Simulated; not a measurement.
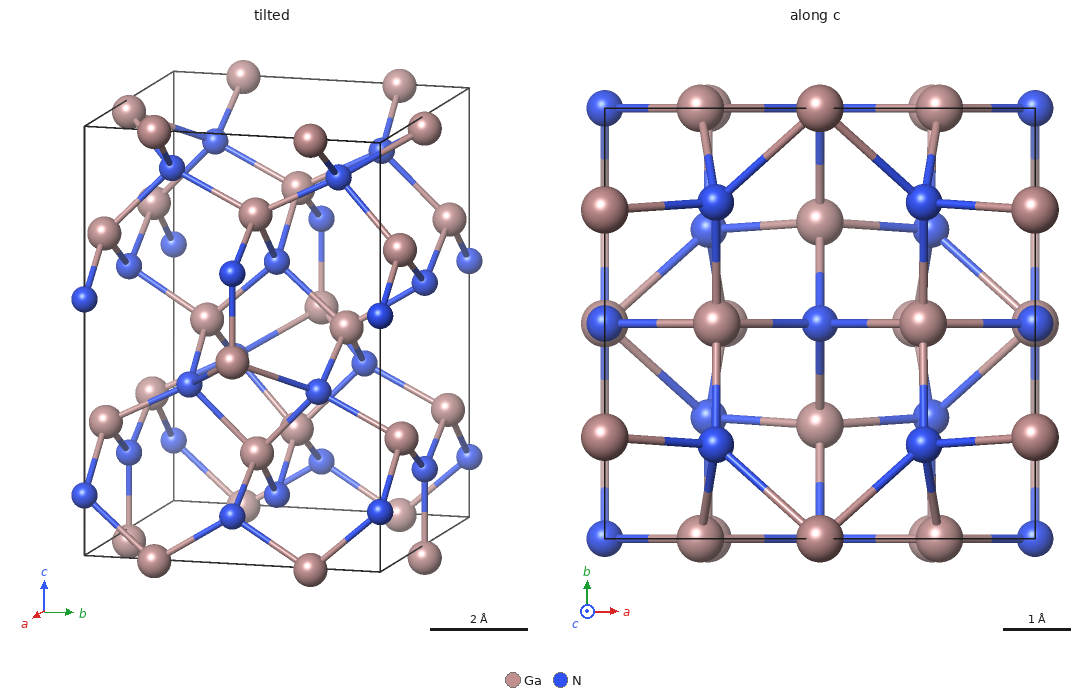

Ball-and-stick representation of a periodic structure, projected slightly off an axis and along the c axis. Thin lines show the conventional unit cell, with boundary atoms drawn in all their periodic places. Cell: a = 6.433 Å, b = 6.433 Å, c = 9.097 Å, α = 90.00°, β = 90.00°, γ = 90.00°.

What is this?

- The structure is one of Ga$_{7}$N$_{8}$.
- Its lattice is body-centred orthorhombic, its space group Imm2 (No. 44).
- Content of the cell: 14 Ga, 16 N (Z = 2).
- Within bonding distance, the neighbour counts come to Ga 4 to 5 (mean 4.1) and N 2 to 4 (mean 3.6).
- The bonds build a three-dimensional framework.

Starting structure: a structure listed in the Materials Project. Later steps of the study changed the cell or its atoms. The atoms were relaxed in a fixed cell with DFT PBE, scalar-relativistic, plane waves, PAW.

At this level of theory the cell isn't at rest (stretched, at -12 GPa), so its distances can differ from those at equilibrium, the more so the softer the solid.

The PBE relaxation behind this (15 atoms in its input) took 1.9 min on 4 threads of Arm Neoverse N1, with a peak memory of 0.77 GiB. The command was `dft run input.yaml --threads 4 --pin off --max-ram 9216MiB --backend cpu --events-out ev --progress --plain --runs-dir out`. The host was shared, so the time is rough. The program was a development build.
